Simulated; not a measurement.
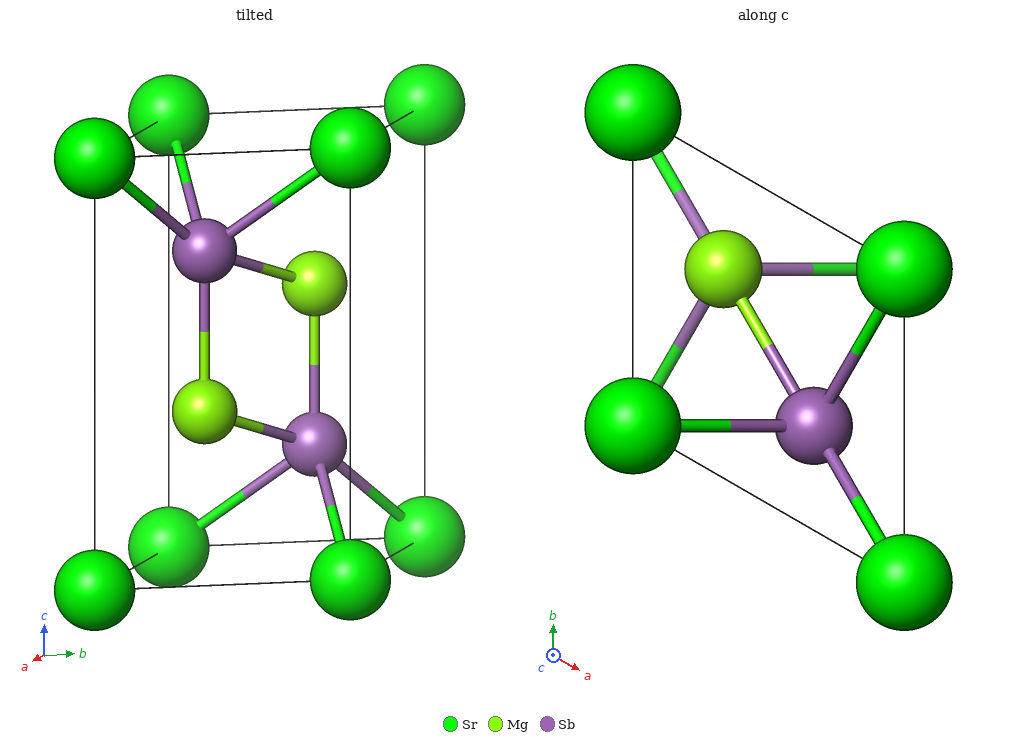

Structure drawing (ball-and-stick), viewed slightly off an axis and along the c axis. Thin lines show the conventional unit cell, with boundary atoms drawn in all their periodic places.

SrMg2Sb2, space group P-3m1 (No. 164), a = 4.70 Å, b = 4.70 Å, c = 7.83 Å, α = 90.00°, β = 90.00°, γ = 120.00°.

Results below were computed with DFT PBE, scalar-relativistic, plane waves, PAW; the settings were a cutoff energy of 420 eV, 9×9×4 k-mesh, Gaussian smearing of 0.02 eV, no spin polarisation.

> What is the band gap, if any?

A semiconductor at this level, with a gap of 1.02 eV on the k-mesh (the true edges may lie between mesh points, so the gap can be somewhat smaller).

The structure was taken from a structure as deposited in the Crystallography Open Database. The atoms were relaxed in a fixed cell with DFT PBE, scalar-relativistic, plane waves, PAW.

Timing: the PBE relaxation behind this (5 atoms in its input) took 26 s on one thread (processor not recorded). The program was a development build.
